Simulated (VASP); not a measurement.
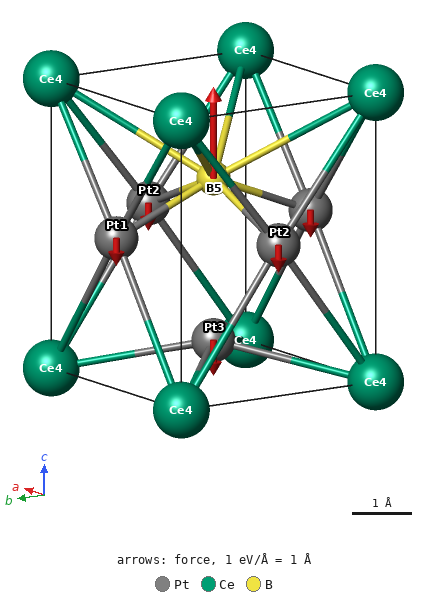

Starting geometry of a crystal of CeBPt3 (set up in P4mm) with the computed forces as red arrows. The picture is a ball-and-stick view of the cell of the calculation, seen from a free direction.

The run lets cell and atoms move.

Theory: Kohn-Sham DFT of a periodic cell, PBE, VASP PAW PBE potentials, hard in VASP.

Input
```
SYSTEM = CeBPt3
PREC = Accurate ; ENCUT = 980
EDIFF = 1E-6 ; ISMEAR = -1
SIGMA = 0.05 ; LREAL = .False.
LASPH = .True. ; NELM = 120
ALGO = Normal ; ISIF = 3
LWAVE = .False. ; LCHARG = .False.
ISPIN = 2 ; MAGMOM = 0 0 0 1 0
LORBIT = 11 ; LMAXMIX = 6
GGA = PE ; IBRION = 2
NSW = 40 ; EDIFFG = -0.005
```

Run as
```bash
cat potpaw_PBE.64/Pt/POTCAR potpaw_PBE.64/Ce/POTCAR potpaw_PBE.64/B_h/POTCAR > POTCAR
mpirun -np 1 vasp_std > vasp.out
```

**Is this structure relaxed? If not, where do the atoms go?**

It isn't relaxed: the largest force vector, on B5, is 1.60 eV/Å. The final displacements follow the starting forces only in part (cosine between the two patterns 0.84). The energy falls by 0.150 eV per cell of the calculation in 21 geometry steps. Largest force component: 1.6 eV/Å at the start, 0.0039 eV/Å at the end. The pressure goes from 3.65 to 0.01 GPa. The largest move relative to the cell is that of B5, 0.15 Å along +c. Largest moves by element: B 0.15 Å, Ce 0.08 Å, Pt 0.03 Å. Cell: a = b 4.004 → 3.994 Å (−0.3 %), c 5.075 → 5.173 Å (+1.9 %). Volume +1.4 %. Among the contacts that change: Pt3–B5 2.234 → 2.122 Å, Ce4–B5 3.264 → 3.163 Å, Pt1–Ce4 3.316 → 3.396 Å, Pt1–B5 2.159 → 2.234 Å. Among the angles between lasting bonds that change: B5–Pt1–B5 136.1° → 126.7°, Ce4–Pt1–B5 107.3° → 111.3°, Ce4–Pt1–B5 73.2° → 69.7°. The space group stays P4mm (No. 99).

Cost: the PBE cell relaxation behind this (5 atoms in its input) took 38 min of wall time on one MPI rank of Intel Xeon 6975P-C (Granite Rapids). The host was shared with other jobs.
